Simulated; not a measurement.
Cu: several calculations on one system

**1. Relaxation**

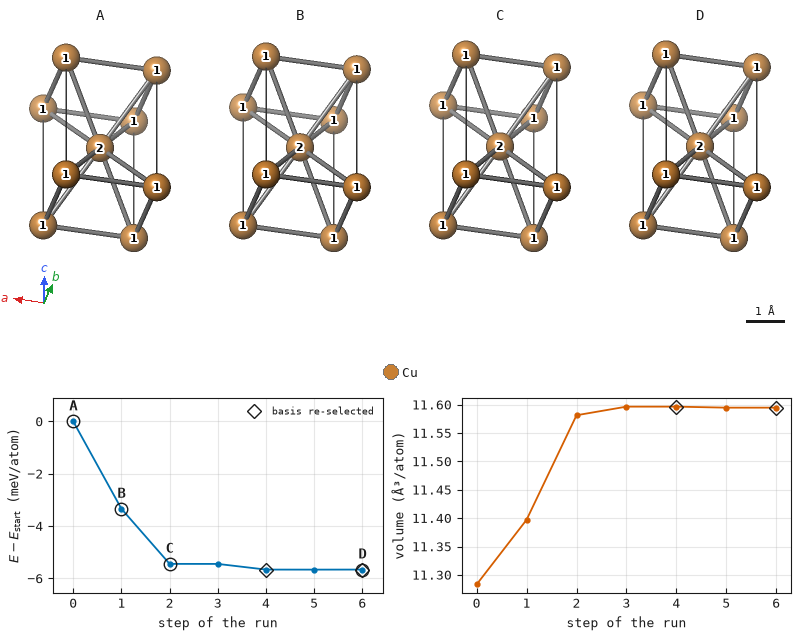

Frames of a relaxation of solid Cu (set up in I4/mmm), marked on the history of the run. A ball-and-stick model of the cell of the calculation, seen from a free direction.

Case: biaxial strain in the a-b plane of -4.0 %; c and atoms relaxed.

Method: DFT PBE, scalar-relativistic, plane waves, PAW. Set-up: plane-wave cutoff 420 eV; k-point mesh 20 × 20 × 14; occupations gaussian; smearing width 0.1 eV; no spin polarisation; cell relaxed at fixed a, b, gamma; force threshold 0.008 eV/Å; at most 40 steps.

### Describe the path.

The energy falls by 5.7 meV per atom in 4 accepted moves (6 points after the start). All forces vanish by symmetry, so only the cell relaxes. The pressure goes from 9.64 to 5.08 GPa. At 2 points the geometry stayed and the basis and grid were re-selected for the new cell (energy shift of 0.2 meV per atom at most each time). No atom moves by more than 0.005 Å relative to the cell. Cell: a = b unchanged at 2.464 Å, c 3.717 → 3.820 Å (+2.8 %). Volume +2.8 %. Among the contacts that change: Cu1–Cu2 2.547 → 2.585 Å. The space group stays I4/mmm (No. 139). Energy changes below include the shifts from bases selected anew. From step 0 to 1: volume +1.0 %, energy −3.3 meV per atom. From step 1 to 2: volume +1.6 %, energy −2.1 meV per atom. From step 2 to 6: volume +0.1 %, energy −0.2 meV per atom.

**2. Relaxation**

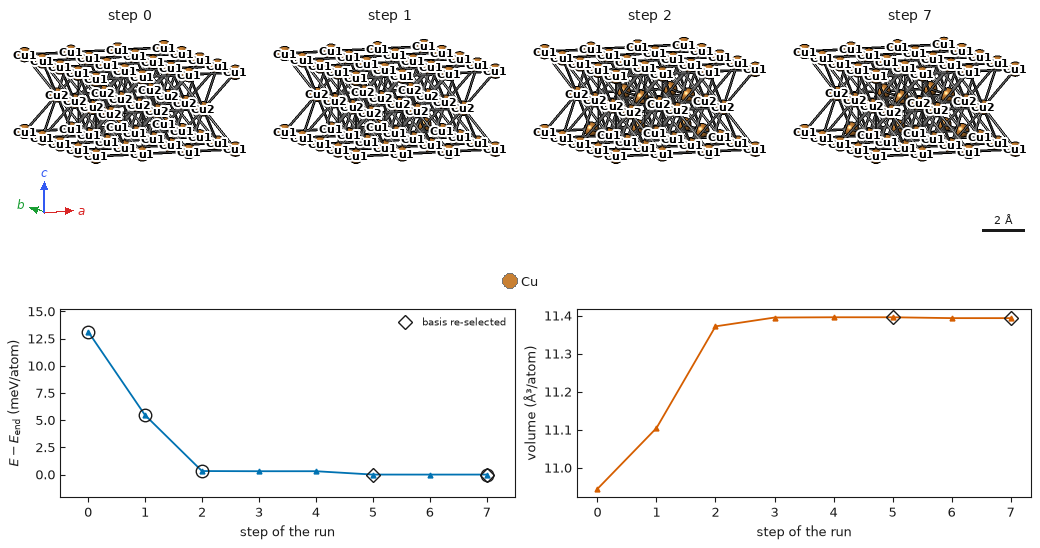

Frames of a relaxation of a crystal of Cu (set up in I4/mmm), marked on the history of the run. Style: ball-and-stick. Shown: the cell of the calculation, repeated 3 × 4 × 1 with one cell outlined, slightly off an axis.

Case: biaxial strain in the a-b plane of -6.0 %; c and atoms relaxed.

Method: DFT PBE, scalar-relativistic, plane waves, PAW.

Input file:
```yaml
crystal:
  lattice:
    - [1.7060073208, 1.7060073208, 0.0]
    - [-1.7060073208, 1.7060073208, 0.0]
    - [0.0, 0.0, 3.7604757113]
  atoms:
    - { symbol: Cu, position: [0.0, 0.0, 0.0] }
    - { symbol: Cu, position: [0.5, 0.5, 0.5] }
basis:
  ecutwfc: 420
kpoints:
  mp_grid: { grid: [20, 20, 14] }
hamiltonian:
  xc: pbe
scf:
  occupations: { method: gaussian, width: 0.1 }
output:
  forces: true
  stress: true
  eigenvalues: true
relax:
  adjacent_minimum: "off"
  f_tol: 0.008
  max_steps: 40
  cell: { stress_tol: 0.015, fix: [a, b, gamma] }
```

Run as
```bash
dft run input.yaml --threads 1 --pin off --max-ram 2560MiB --backend cpu --events-out ev --progress --plain --runs-dir out
```

Describe the path.

Answer. After 5 accepted moves (7 points after the start) the energy has fallen by 13.2 meV per atom. All forces vanish by symmetry, so only the cell relaxes. The pressure goes from 16.07 to 8.75 GPa. The SCF was repeated twice at an unchanged geometry on a basis and grid sized afresh for the cell, which shifted the energy by 0.3 meV per atom at most. No atom moves by more than 0.005 Å relative to the cell. Cell: a = b unchanged at 2.413 Å, c 3.760 → 3.915 Å (+4.1 %). Volume +4.1 %. Near-neighbour distances that change, for instance: Cu1–Cu2 2.539 → 2.596 Å. The space group stays I4/mmm (No. 139). Cost: 2.3 min on 1 thread of Arm Neoverse V1, with other jobs on the host, peak memory 0.49 GiB. From step 0 to 1: volume +1.5 %, energy −7.7 meV per atom. From step 1 to 2: volume +2.4 %, energy −5.1 meV per atom. From step 2 to 7: volume +0.2 %, energy −0.3 meV per atom.

**3. Series**

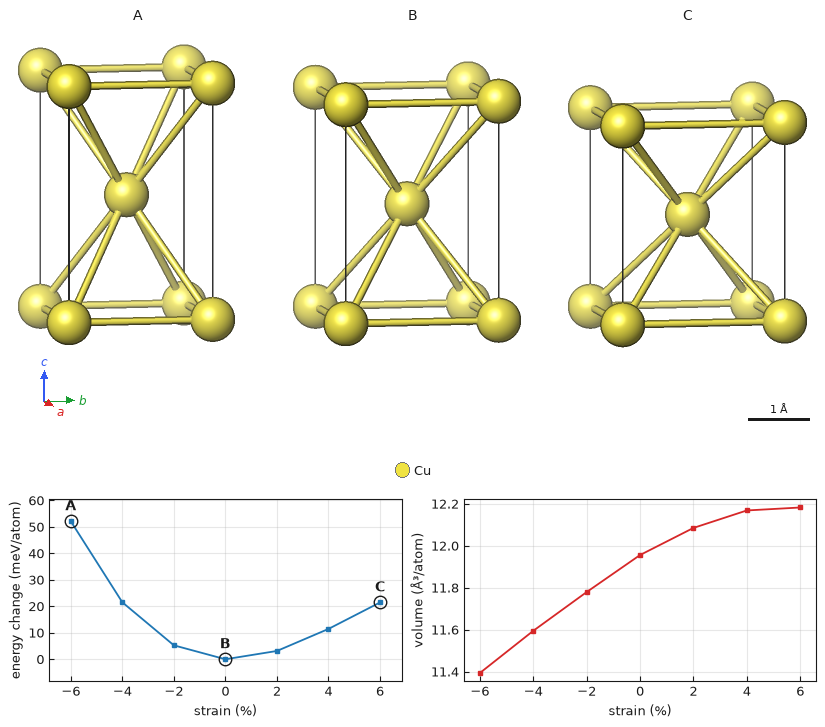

Members of a series of calculations on a crystal of Cu (set up in Fm-3m), marked on the first curve. A ball-and-stick model of the cell of the calculation, seen slightly off an axis.

Theory: DFT PBE, scalar-relativistic, plane waves, PAW. (plane-wave cutoff 420 eV; k-point mesh 20 × 20 × 14; occupations gaussian; smearing width 0.1 eV; no spin polarisation)

> Describe the series.

Biaxial strain in the a–b plane, c and atoms relaxed. A (strain −6.0 %): energy change 52.1 meV/atom, volume 11.39 Å³ per atom. B (strain 0.0 %): energy change 0.0 meV/atom, volume 11.96 Å³ per atom. C (strain 6.0 %): energy change 21.5 meV/atom, volume 12.18 Å³ per atom. The rest compares A with C. The drawn cell changes as follows: a = b 2.413 → 2.721 Å (+12.8 %), c 3.915 → 3.292 Å (−15.9 %); the volume changes by +6.9 %. Near-neighbour distances before and after: Cu–Cu 2.413 → 2.721 Å, Cu–Cu 2.596 → 2.532 Å.
